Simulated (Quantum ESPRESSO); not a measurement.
**Se: projected density-of-states run (part 2 of 2)**

The same run, continued: Se (P-1, 1 atom in the cell); Kohn-Sham DFT of a periodic cell, PBEsol with D3, PseudoDojo 0.5 SR PBE standard, no spin polarisation (Quantum ESPRESSO 7.5); cutoff 1170.09 eV, 11×11×11 k-mesh, methfessel-paxton of 0.136 eV. The structure derives from a Materials Project entry.

Geometry of the input (Å; fractional positions):
```
-1.6464  1.8449  1.4062
1.8911  -1.9035  1.7095
1.5560  1.8131  -1.4648
Se 0.0000  0.0000  0.0000
```

### File pp_elf.out
```
This program is part of the open-source Quantum ESPRESSO suite
     for quantum simulation of materials; please cite
         "P. Giannozzi et al., J. Phys.:Condens. Matter 21 395502 (2009);
         "P. Giannozzi et al., J. Phys.:Condens. Matter 29 465901 (2017);
         "P. Giannozzi et al., J. Chem. Phys. 152 154105 (2020);
          URL
     in publications or presentations arising from this work. More details at

     ./tmp/pwscf.save/

     IMPORTANT: XC functional enforced from input :
     Exchange-correlation= PBESOL
                           (   1   4  10   8   0   0   0)
     Any further DFT definition will be discarded
     Please, verify this is what you really want

     G-vector sticks info
     --------------------
     sticks:   dense  smooth     PW     G-vecs:    dense   smooth      PW
     Sum         781     781    269                14197    14197    2787

     Using Slab Decomposition

     Calling punch_plot, plot_num =   8
     Message from routine do_elf_kin:
     elf/kin + US not fully implemented
     Writing data to file  elf.dat
     Reading data from file  elf.dat

     Writing data to be plotted to file elf.cube
     Plot Type: 3D                     Output format: Gaussian cube

=------------------------------------------------------------------------------=
   JOB DONE.
=------------------------------------------------------------------------------=
```

### File nscf.out
```
This program is part of the open-source Quantum ESPRESSO suite
     for quantum simulation of materials; please cite
         "P. Giannozzi et al., J. Phys.:Condens. Matter 21 395502 (2009);
         "P. Giannozzi et al., J. Phys.:Condens. Matter 29 465901 (2017);
         "P. Giannozzi et al., J. Chem. Phys. 152 154105 (2020);
          URL
     in publications or presentations arising from this work. More details at

     IMPORTANT: XC functional enforced from input :
     Exchange-correlation= PBESOL
                           (   1   4  10   8   0   0   0)
     Any further DFT definition will be discarded
     Please, verify this is what you really want

     Atomic positions and unit cell read from directory:
     ./tmp/pwscf.save/

     Message from routine setup:
     using ibrav=0 with symmetry is DISCOURAGED, use correct ibrav instead
     [opt_tetra]  Optimized tetrahedron method is used.

     G-vector sticks info
     --------------------
     sticks:   dense  smooth     PW     G-vecs:    dense   smooth      PW
     Sum         781     781    269                14197    14197    2827

     Using Slab Decomposition

     bravais-lattice index     =            0
     lattice parameter (alat)  =       5.3755  a.u.
     unit-cell volume          =     131.7019 (a.u.)^3
     number of atoms/cell      =            1
     number of atomic types    =            1
     number of electrons       =        16.00
     number of Kohn-Sham states=           14
     kinetic-energy cutoff     =      86.0000  Ry
     charge density cutoff     =     344.0000  Ry
     Exchange-correlation= PBESOL
                           (   1   4  10   8   0   0   0)

     celldm(1)=   5.375476  celldm(2)=   0.000000  celldm(3)=   0.000000
     celldm(4)=   0.000000  celldm(5)=   0.000000  celldm(6)=   0.000000

     crystal axes: (cart. coord. in units of alat)
               a(1) = (  -0.578798   0.648558   0.494334 )
               a(2) = (   0.664808  -0.669184   0.600969 )
               a(3) = (   0.546994   0.637380  -0.514959 )

     reciprocal axes: (cart. coord. in units 2 pi/alat)
               b(1) = ( -0.045339  0.791461  0.931454 )
               b(2) = (  0.765496  0.032622  0.853492 )
               b(3) = (  0.849828  0.797832 -0.051710 )

     PseudoPot. # 1 for Se read from file:
     Se.upf
     Pseudo is Norm-conserving + core correction, Zval = 16.0
     Generated using ONCVPSP code by D. R. Hamann
     Using radial grid of 1214 points,  6 beta functions with:
                l(1) =   0
                l(2) =   0
                l(3) =   1
                l(4) =   1
                l(5) =   2
                l(6) =   2

     atomic species   valence    mass     pseudopotential
     Se               16.00    78.97100     Se( 1.00)

      2 Sym. Ops., with inversion, found

   Cartesian axes

     site n.     atom                  positions (alat units)
         1        Se     tau(   1) = (   0.0000000   0.0000000   0.0000000  )

     --------------------------------------------
     DFT-D3 Dispersion Correction (3-body terms):
     --------------------------------------------
       Reference C6 values for interpolation:

         atom   Coordination number   C6
         Se         0.000           427.35
         Se         0.990           427.57
         Se         1.981           421.05

       Values used:

         atom   Coordination number  R0_AB[au]  C6      C8
         Se         4.693            3.332    421.05  29958.36

         Molecular C6 ( Ry / a.u.^6 ) =       421.05

     number of k points=  2457 (tetrahedron method)

     Number of k-points >= 100: set verbosity='high' to print them.

     Dense  grid:    14197 G-vectors     FFT dimensions: (  32,  36,  32)

     The potential is recalculated from file :
     ./tmp/pwscf.save/charge-density

     Starting wfcs are    9 randomized atomic wfcs +    5 random wfcs

     Band Structure Calculation
     Davidson diagonalization with overlap

     ethr =  6.25E-11,  avg # of iterations = 30.0

     End of band structure calculation

     Number of k-points >= 100: set verbosity='high' to print the bands.

     the Fermi energy is    12.4294 ev
     (compare with:    12.4673 eV, computed in scf)

=------------------------------------------------------------------------------=
   JOB DONE.
=------------------------------------------------------------------------------=
```

### File projwfc.out
```
This program is part of the open-source Quantum ESPRESSO suite
     for quantum simulation of materials; please cite
         "P. Giannozzi et al., J. Phys.:Condens. Matter 21 395502 (2009);
         "P. Giannozzi et al., J. Phys.:Condens. Matter 29 465901 (2017);
         "P. Giannozzi et al., J. Chem. Phys. 152 154105 (2020);
          URL
     in publications or presentations arising from this work. More details at

     ./tmp/pwscf.save/

     IMPORTANT: XC functional enforced from input :
     Exchange-correlation= PBESOL
                           (   1   4  10   8   0   0   0)
     Any further DFT definition will be discarded
     Please, verify this is what you really want

     G-vector sticks info
     --------------------
     sticks:   dense  smooth     PW     G-vecs:    dense   smooth      PW
     Sum         781     781    269                14197    14197    2827

     Using Slab Decomposition

     Optimized tetrahedron method (read from file)
     [opt_tetra]  Optimized tetrahedron method is used.

     Calling projwave ....

  Problem Sizes
  natomwfc =            9
  nbnd     =           14
  nkstot   =         2457
  npwx     =         1794
  nkb      =           18

     Atomic states used for projection
     (read from pseudopotential files):

     state #   1: atom   1 (Se ), wfc  1 (l=2 m= 1)
     state #   2: atom   1 (Se ), wfc  1 (l=2 m= 2)
     state #   3: atom   1 (Se ), wfc  1 (l=2 m= 3)
     state #   4: atom   1 (Se ), wfc  1 (l=2 m= 4)
     state #   5: atom   1 (Se ), wfc  1 (l=2 m= 5)
     state #   6: atom   1 (Se ), wfc  2 (l=0 m= 1)
     state #   7: atom   1 (Se ), wfc  3 (l=1 m= 1)
     state #   8: atom   1 (Se ), wfc  3 (l=1 m= 2)
     state #   9: atom   1 (Se ), wfc  3 (l=1 m= 3)

[... projections at each k point ...]
Lowdin Charges:

     Atom #   1: total charge =  15.9405, s =  1.9677,
     Atom #   1: total charge =  15.9405, p =  3.9730, pz=  1.3165, px=  1.3549, py=  1.3015,
     Atom #   1: total charge =  15.9405, d =  9.9998, dz2=  2.0000, dxz=  2.0000, dyz=  2.0000, dx2-y2=  2.0000, dxy=  2.0000,
     Spilling Parameter:   0.0037

=------------------------------------------------------------------------------=
   JOB DONE.
=------------------------------------------------------------------------------=
```

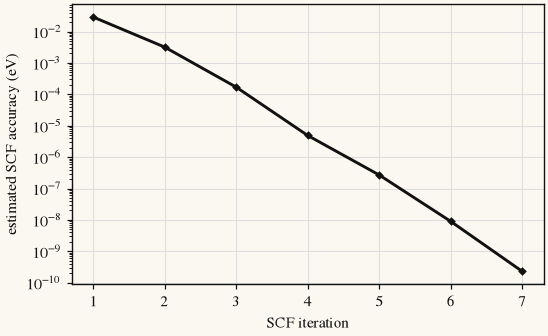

**Figure 1.** Convergence of the self-consistent field: estimated SCF accuracy against the iteration. The field takes 7 iterations in all.

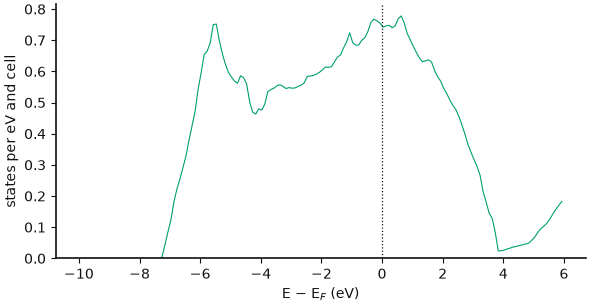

**Figure 2.** Density of states from the levels on the mesh of the run, whose fine structure reflects that mesh, with energies from the Fermi level of the run. At the top of the window the curve may fall because the computed bands end.

### Summary

- outcome: converged
- space group (tolerance 0.01 Å): P-1 (2)
- electrons treated: 16
- free energy: −3292.2713 eV
- Fermi energy: 12.467 eV
- gap on the k-point mesh: none (metallic)
- pressure: −1.14 GPa
- largest force (length of the vector): under 0.001 eV/Å
- wall time: 10 min
- peak memory: 0.97 GiB

Further notes kept with the run: potentials made for another functional. Points of doubt noted for this run: potentials made for another functional.

Hardware used: one thread of Intel Xeon Platinum 8259CL (Skylake/Cascade Lake). The host was shared with other jobs.
